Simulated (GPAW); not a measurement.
# AlNi (Pm-3m) in GPAW: reference runs, part 2 of 2

GPAW 26.7.0. The steps go on from the part before.

## (3) Single point, PBE, collinear spin, ferromagnetic start (atoms moved at random, drawn with an rms of 0.05 Å)

run.py reads:

```python
from ase.dft.bandgap import bandgap
from ase.io import read, write
from ase.units import GPa
from gpaw import GPAW, PW

atoms = read('POSCAR')
atoms.set_initial_magnetic_moments([1.0, 0.0])

calc = GPAW(mode=PW(600),
            xc='PBE',
            kpts={'size': (9, 9, 9), 'gamma': True},
            occupations={'name': 'fermi-dirac', 'width': 0.05},
            nbands=20,
            convergence={'density': 1e-05, 'energy': 1e-05},
            maxiter=150,
            txt='gpaw.txt')
atoms.calc = calc
energy = atoms.get_potential_energy()
forces = atoms.get_forces()
stress = atoms.get_stress()
calc.write('gs.gpw')
write('result.traj', atoms)
print(f'Energy: {energy:.6f} eV')
print('Forces (eV/A):')
print(forces.round(4))
print('Stress (GPa):', (stress / GPa).round(3))
print('Moments:', calc.get_magnetic_moments().round(3))
print('Fermi level:', round(calc.get_fermi_level(), 4), 'eV')
print(f'Gap: {bandgap(calc)[0]:.4f} eV, direct: {bandgap(calc, direct=True)[0]:.4f} eV')
```

POSCAR reads:

```
AlNi
1.0
    2.8810000000      0.0000000000      0.0000000000
    0.0000000000      2.8810000000      0.0000000000
    0.0000000000      0.0000000000      2.8810000000
Ni Al
1 1
Direct
    0.4989740000      0.4745230000      0.4981530000
    0.0060500000      0.0109750000     -0.0022860000
```

Potentials or basis: GPAW PAW data sets (gpaw-data 1.2.1), pw.

On the command line:

```
> OMP_NUM_THREADS=1 python run.py
```

gpaw.txt:

```text
__  _  _
 | _ |_)|_||  |
 |__||  | ||/\| - 26.7.0

Input parameters:
  mode=PW(ecut=600.0),
  convergence={'density': 1e-05, 'energy': 1e-05},
  kpts=MonkhorstPack(size=(9, 9, 9), gamma=True),
  maxiter=150,
  nbands=20,
  occupations=Occupations(name='fermi-dirac', width=0.05),
  xc=XC(name='PBE')

Diagonalizing LCAO Hamiltonian
Converting LCAO to pw mode
   .------.
  /|      |
 Al|      |
 | | Ni   |
 | .------.
 |/      /
 *------*

Atoms  # Å, Bohr magnetons
|   | symbol |        x |        y |         z |    initial magnetic moments |
|---|--------|----------|----------|-----------|-----------------------------|
| 0 |     Ni | 1.437544 | 1.367101 |  1.435179 | ( 0.0000,  0.0000,  1.0000) |
| 1 |     Al | 0.017430 | 0.031619 | -0.006586 | ( 0.0000,  0.0000,  0.0000) |

Unit cell  # Å
| periodic |        x |        y |        z |  lengths |    angles |
[... 167 lines left out ...]
dipole moment: (-4.831129, -4.821439, 4.879944)  # |e|*Ang

Total magnetic moment: (0.000000, 0.000000, 0.000048)

Local magnetic moments
|        x |        y |        z |
|----------|----------|----------|
| 0.000000 | 0.000000 | 0.000007 |  # Ni   0
| 0.000000 | 0.000000 | 0.000018 |  # Al   1

Fermi level: 9.063
Eigenvalues  # (at kpt = [0.000, 0.000, 0.000])
| band index |      eig [eV] | occ [0-1] |      eig [eV] | occ [0-1] |
|------------|---------------|-----------|---------------|-----------|
|          0 |       -54.708 |     1.000 |       -54.708 |     1.000 |
|          1 |       -54.708 |     1.000 |       -54.708 |     1.000 |
|          2 |       -54.702 |     1.000 |       -54.702 |     1.000 |
|          3 |        -2.147 |     1.000 |        -2.147 |     1.000 |
|          4 |         5.764 |     1.000 |         5.764 |     1.000 |
|          5 |         5.775 |     1.000 |         5.775 |     1.000 |
[... 9 lines left out ...]
|         15 |        29.880 |     0.000 |        29.880 |     0.000 |
|         16 |        29.880 |     0.000 |        29.880 |     0.000 |
|        ... |               |           |               |           |
|         19 |        32.613 |     0.000 |        32.613 |     0.000 |

No gap
No difference between direct/indirect transitions

Forces  # eV/Ang
|        x |        y |        z |
|----------|----------|----------|
|  0.13016 |  0.64696 | -0.00809 |  # Ni   0
| -0.13017 | -0.64697 |  0.00809 |  # Al   1

Stress tensor  # eV/Ang^3
|         x |         y |         z |
|-----------|-----------|-----------|
| -0.023746 | -0.001987 |  0.000025 |
| -0.001987 | -0.019790 |  0.000123 |
|  0.000025 |  0.000123 | -0.023910 |

# Writing to gs.gpw (mode='')
```

stdout:

```text
Energy: -12.291406 eV
Forces (eV/A):
[[ 0.1302  0.647  -0.0081]
 [-0.1302 -0.647   0.0081]]
Stress (GPa): [-3.804 -3.171 -3.831  0.02   0.004 -0.318]
Moments: [0. 0.]
Fermi level: 9.0629 eV
Gap: 0.0000 eV, direct: 0.0000 eV
```

Run time: 3.5 min. Hardware: 1 thread of Arm Neoverse V2, shared host; peak memory 0.4 GiB.

Results:

```
Free energy            : -12.2946 eV
Pressure               : 3.6 GPa
Largest force          : 0.660 eV/Å
Band gap on the k mesh : none (metal or under the smearing width)
Net moment             : 0.00 μB per cell
```

Forces in eV/Å, atoms in the order of the input:
```
Ni   0.130  0.647 -0.008
Al  -0.130 -0.647  0.008
```

Levels at points of the mesh, in eV from the Fermi level:
Spin up:
```tsv
k point	band 6	band 7	band 8	band 9	band 10	band 11	band 12	band 13	band 14	band 15
(0.00, 0.00, 0.00)	-3.29	-1.56	-1.55	-1.55	5.44	5.44	5.45	8.19	8.19	13.59
```
Spin down:
```tsv
k point	band 7	band 8	band 9	band 10	band 11	band 12	band 13	band 14
(0.00, 0.00, 0.00)	-1.56	-1.55	-1.55	5.44	5.44	5.45	8.19	8.19
```

Caveat: the stock nickel data set gives pressures a few GPa off other programs.

## (4) Equation of state, PBE, collinear spin, ferromagnetic start

run.py reads:

```python
from ase.eos import EquationOfState
from ase.io import Trajectory, read
from ase.units import GPa
from gpaw import GPAW, PW

atoms = read('POSCAR')
atoms.set_initial_magnetic_moments([1.0, 0.0])

traj = Trajectory('eos.traj', 'w')
volumes, energies = [], []
for x in [0.94, 0.96, 0.98, 1.0, 1.02, 1.04, 1.06]:
    a = atoms.copy()
    a.set_cell(atoms.cell * x**(1 / 3), scale_atoms=True)
    calc = GPAW(mode=PW(600),
                xc='PBE',
                kpts={'size': (9, 9, 9), 'gamma': True},
                occupations={'name': 'fermi-dirac', 'width': 0.05},
                nbands=20,
                convergence={'density': 1e-05, 'energy': 1e-05},
                maxiter=150,
                txt=f'eos-{x:.2f}.txt')
    a.calc = calc
    energies.append(a.get_potential_energy(force_consistent=True))
    volumes.append(a.get_volume())
    p = -a.get_stress()[:3].mean() / GPa
    calc.write(f'eos-{x:.2f}.gpw')
    traj.write(a)
    print(f'{x:.2f} {volumes[-1]:10.4f} A^3 {energies[-1]:14.6f} eV {p:9.3f} GPa', flush=True)

v0, e0, B = EquationOfState(volumes, energies, eos='birchmurnaghan').fit()
print(f'V0 = {v0:.4f} A^3, E0 = {e0:.6f} eV, B0 = {B / GPa:.2f} GPa')
```

POSCAR reads:

```
AlNi
1.0
    2.8810000000      0.0000000000      0.0000000000
    0.0000000000      2.8810000000      0.0000000000
    0.0000000000      0.0000000000      2.8810000000
Ni Al
1 1
Direct
    0.5000000000      0.5000000000      0.5000000000
    0.0000000000      0.0000000000      0.0000000000
```

On the command line:

```
> OMP_NUM_THREADS=1 python run.py
```

Wall time 2.5 min (1 thread of Arm Neoverse V2, shared host); peak memory 0.26 GiB.

Results (log left out):

```
Equilibrium volume                      : 12.16 Å³/atom
Bulk modulus                            : 162 GPa
Pressure derivative of the bulk modulus : 4.4
```

Energy against volume, from the lowest point:
```
volume (Å³/atom)  energy (meV/atom)
          11.239              40.71
          11.478              21.46
          11.717               8.69
          11.956               1.73
          12.196               0.00
          12.435               2.97
          12.674              10.16
```

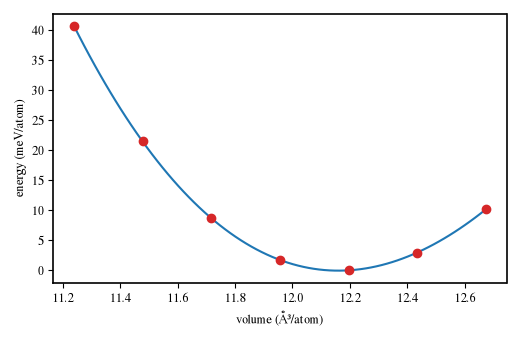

E(V) and its fit.

## (5) The runs side by side

```csv
task,cell,gap on the mesh (eV),pressure (GPa),moment (μB)
single point,as given,none,2.8,0.00
single point,"atoms moved at random, drawn with an rms of 0.05 Å",none,3.6,0.00
equation of state,as given,-,-,-
```

Alike in all rows: level PBE; potentials or basis GPAW PAW data sets (gpaw-data 1.2.1), pw; spin collinear, ferromagnetic start; k mesh 9 × 9 × 9; cutoff (eV) 600; smearing fermi-dirac 0.05 eV.

Caveats: the stock nickel data set gives pressures a few GPa off other programs (some runs).

Total energies depend on the potentials used, so only differences within one code and one set of settings carry meaning.
